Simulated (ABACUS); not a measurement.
AlN: converge calculation (part 2 of 2)

The same run, continued: AlN (2 atoms in the cell); Kohn-Sham DFT of a periodic cell, PBE, PseudoDojo NC SR 0.5 PBE standard, no spin polarisation (ABACUS 3.10.1); cutoff 625.86 eV, 6×6×6 k-mesh, methfessel-paxton of 0.1 eV. The structure derives from a Materials Project entry. It belongs to a series of runs on one base structure; here: ecutwfc = 46. The settings are looser than a standard set-up, so the numbers are not reference values.

Geometry of the input (Å; fractional positions):
```
0.0000  2.1840  2.1840
2.1840  0.0000  2.1840
2.1840  2.1840  0.0000
Al 0.0016  0.0080  -0.0039
N  0.2478  0.2494  0.2512
```

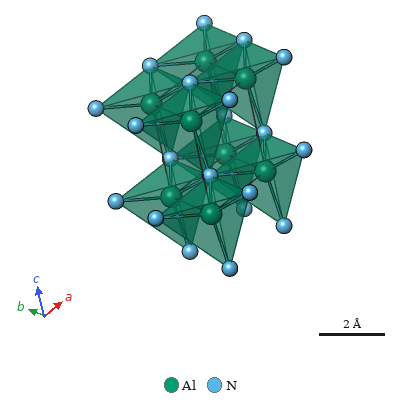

*The structure (polyhedral view of the cell of the calculation, seen slightly off an axis; polyhedra are completed across the faces of the cell).*

## What the program printed, continued
```
----------------------------------------------------------
     Energy           Rydberg                 eV
----------------------------------------------------------
 E_KohnSham     -25.3512327497       -344.9212167197
 E_Harris       -23.0936889383       -314.2057574000
 E_Fermi        0.4204515225         5.7205364392
----------------------------------------------------------

 PW ALGORITHM --------------- ION=   1  ELEC=   2--------------------------------

 Density error is 0.198945779881
                          Error Threshold = 0.0067368116233
----------------------------------------------------------
     Energy           Rydberg                 eV
----------------------------------------------------------
 E_KohnSham     -25.5021565618       -346.9746405289
 E_Harris       -27.0397824025       -367.8951133536
 E_Fermi        0.7396929574         10.0640389910
----------------------------------------------------------

 PW ALGORITHM --------------- ION=   1  ELEC=   3--------------------------------

 Density error is 0.0024885559214
                          Error Threshold = 0.00248682224851
----------------------------------------------------------
     Energy           Rydberg                 eV
----------------------------------------------------------
 E_KohnSham     -25.5406371589       -347.4981959117
 E_Harris       -25.4713248322       -346.5551533274
 E_Fermi        0.5155444670         7.0143423231
----------------------------------------------------------

 PW ALGORITHM --------------- ION=   1  ELEC=   4--------------------------------

 Density error is 0.000126531987083
                          Error Threshold = 3.11069490175e-05
----------------------------------------------------------
     Energy           Rydberg                 eV
----------------------------------------------------------
 E_KohnSham     -25.5411714953       -347.5054659308
 E_Harris       -25.5211760269       -347.2334136264
 E_Fermi        0.5217670692         7.0990051703
----------------------------------------------------------

 PW ALGORITHM --------------- ION=   1  ELEC=   5--------------------------------

 Density error is 1.29618956072e-05
                          Error Threshold = 1.58164983854e-06
----------------------------------------------------------
     Energy           Rydberg                 eV
----------------------------------------------------------
 E_KohnSham     -25.5411795743       -347.5055758516
 E_Harris       -25.5329059245       -347.3930070713
 E_Fermi        0.5228100964         7.1131962826
----------------------------------------------------------

 PW ALGORITHM --------------- ION=   1  ELEC=   6--------------------------------

 Density error is 1.11004764049e-06
                          Error Threshold = 1.6202369509e-07
----------------------------------------------------------
     Energy           Rydberg                 eV
----------------------------------------------------------
 E_KohnSham     -25.5411830085       -347.5056225765
 E_Harris       -25.5446479150       -347.5527650473
 E_Fermi        0.5236659299         7.1248404956
----------------------------------------------------------

 PW ALGORITHM --------------- ION=   1  ELEC=   7--------------------------------

 Density error is 9.35808784789e-08
                          Error Threshold = 1.38755955061e-08
----------------------------------------------------------
     Energy           Rydberg                 eV
----------------------------------------------------------
 E_KohnSham     -25.5411830941       -347.5056237408
 E_Harris       -25.5419938726       -347.5166549486
 E_Fermi        0.5234561914         7.1219868560
----------------------------------------------------------

 PW ALGORITHM --------------- ION=   1  ELEC=   8--------------------------------

 Density error is 6.21877733899e-09
                          Error Threshold = 1.16976098099e-09
----------------------------------------------------------
     Energy           Rydberg                 eV
----------------------------------------------------------
 E_KohnSham     -25.5411831194       -347.5056240852
 E_KS(sigma->0) -25.5411868765       -347.5056752037
 E_Harris       -25.5409194539       -347.5020367314
 E_band         1.1176308015         15.2061471602
 E_one_elec     -0.8596583253        -11.6962515574
 E_Hartree      5.5990848307         76.1794572823
 E_xc           -8.4819242802        -115.4025002147
 E_Ewald        -21.7986966160       -296.5864829510
 E_entropy(-TS) 0.0000112714         0.0001533555
 E_descf        0.0000000000         0.0000000000
 E_exx          0.0000000000         0.0000000000
 E_Fermi        0.5233875001         7.1210522632
----------------------------------------------------------

 charge density convergence is achieved
 final etot is -347.50562409 eV
 EFERMI = 7.1210522632 eV

 STATE ENERGY(eV) AND OCCUPATIONS    NSPIN == 1
 1/28 kpoint (Cartesian) = 0.0000 0.0000 0.0000 (725 pws)
       1       -8.04858     0.00925926
       2        6.91597     0.00932186
       3        6.98584     0.00956823
       4        7.06387     0.00839787
       5        11.1352   -1.45099e-88
       6        19.5441   -4.49060e-88
       7        19.5548   -4.49445e-88
       8        19.5636   -4.49763e-88

 2/28 kpoint (Cartesian) = -0.038156 0.038156 0.038156 (730 pws)
       1       -7.65356      0.0185185
       2        5.13782      0.0185185
       3        6.78111      0.0185187
       4        6.89304      0.0185726
       5        12.5872   -3.95176e-88
       6        18.6429   -8.32966e-88
       7        19.6861   -9.08381e-88
       8        19.7398   -9.12267e-88

 3/28 kpoint (Cartesian) = -0.076313 0.076313 0.076313 (751 pws)
       1       -6.67929      0.0185185
       2        2.42218      0.0185185
       3        6.52997      0.0185185
       4        6.63482      0.0185185
       5        13.9778   -4.95704e-88
       6        17.4012   -7.43197e-88
       7        18.6765   -8.35396e-88
       8        18.7558   -8.41126e-88

 4/28 kpoint (Cartesian) = -0.11447 0.11447 0.11447 (754 pws)
       1       -6.02109     0.00925926
       2        1.11792     0.00925926
       3        6.41589     0.00925926
       4        6.51765     0.00925926
       5        14.3526   -2.61401e-88
       6        16.8724   -3.52485e-88
       7        18.0962   -3.96723e-88
       8        18.1699   -3.99386e-88

 5/28 kpoint (Cartesian) = 0.038156 -0.038156 0.038156 (730 pws)
       1       -7.65392      0.0185185
       2        5.16183      0.0185185
       3        6.78061      0.0185187
       4        6.85775      0.0185301
       5        12.5991   -3.96031e-88
       6        18.6452   -8.33133e-88
       7        19.6827   -9.08134e-88
       8        19.7214   -9.10937e-88

 6/28 kpoint (Cartesian) = 0.0000 0.0000 0.076313 (737 pws)
       1       -7.52476      0.0185185
       2        5.23771      0.0185185
       3        6.40063      0.0185185
       4        6.52789      0.0185185
       5        12.8491   -4.14106e-88
       6        18.1502   -7.97346e-88
       7        19.6152   -9.03254e-88
       8        20.2864   -9.51780e-88

[... levels at 22 further k points ...]

------------------------------------------------------------------------------------------
 TOTAL-FORCE (eV/Angstrom)
------------------------------------------------------------------------------------------
                       Al1        -0.1075724647         0.0280903835        -0.4030886362
                        N1         0.1075724647        -0.0280903835         0.4030886362
------------------------------------------------------------------------------------------

----------------------------------------------------------------
 TOTAL-STRESS (KBAR)
----------------------------------------------------------------
      -142.2853538090        20.1111324537        -1.5180475025
        20.1111324537      -142.1938875206         5.4089039399
        -1.5180475025         5.4089039399      -143.5627351158
----------------------------------------------------------------
 TOTAL-PRESSURE: -142.680659 KBAR

 --------------------------------------------
 !FINAL_ETOT_IS -347.5056240852051701 eV
 --------------------------------------------
```

## Standard output
```
ABACUS v3.10.1

               Atomic-orbital Based Ab-initio Computation at UStc                    Local thread limit: 128

 UNIFORM GRID DIM        : 25 * 25 * 25
 UNIFORM GRID DIM(BIG)   : 25 * 25 * 25
 ---------------------------------------------------------
 Self-consistent calculations for electrons
 ---------------------------------------------------------
 SPIN    KPOINTS         PROCESSORS  THREADS
 1       112             4           4
 ---------------------------------------------------------
 Use plane wave basis
 ---------------------------------------------------------
 ELEMENT NATOM       XC
 Al      1
 N       1
 ---------------------------------------------------------
 Initial plane wave basis and FFT box
 ---------------------------------------------------------
 -------------------------------------------
 SELF-CONSISTENT :
 -------------------------------------------
 START CHARGE      : atomic
 ITER       ETOT/eV          EDIFF/eV         DRHO
 DA1     -3.44921217e+02   0.00000000e+00   5.3894e-01
 DA2     -3.46974641e+02  -2.05342381e+00   1.9895e-01
 DA3     -3.47498196e+02  -5.23555383e-01   2.4886e-03
 DA4     -3.47505466e+02  -7.27001903e-03   1.2653e-04
 DA5     -3.47505576e+02  -1.09920811e-04   1.2962e-05
 DA6     -3.47505623e+02  -4.67249169e-05   1.1100e-06
 DA7     -3.47505624e+02  -1.16431297e-06   9.3581e-08
 DA8     -3.47505624e+02  -3.44410697e-07   6.2188e-09
----------------------------------------------------------------
 TOTAL-STRESS (KBAR)
----------------------------------------------------------------
      -142.2853538090        20.1111324537        -1.5180475025
        20.1111324537      -142.1938875206         5.4089039399
        -1.5180475025         5.4089039399      -143.5627351158
----------------------------------------------------------------
 TOTAL-PRESSURE: -142.680659 KBAR
```

## Results in brief

```json
{"quantity": "outcome", "value": "converged"}
{"quantity": "space group (tolerance 0.01 Å)", "value": "Cm (8)"}
{"quantity": "electrons treated", "value": "8"}
{"quantity": "free energy", "value": "−347.5056 eV"}
{"quantity": "Fermi energy of the self-consistent step", "value": "7.121 eV"}
{"quantity": "gap on the k-point mesh", "value": "3.23 eV"}
{"quantity": "pressure", "value": "−14.27 GPa"}
{"quantity": "largest force (length of the vector)", "value": "0.418 eV/Å"}
```

## Remarks

Settings noted for this run: ecutwfc = 46. The settings depart from the standard set-up of this series, which can bear on the numbers.

Hardware: 4 MPI ranks of AMD EPYC 7B13 (Zen 3). The host was shared with other jobs.
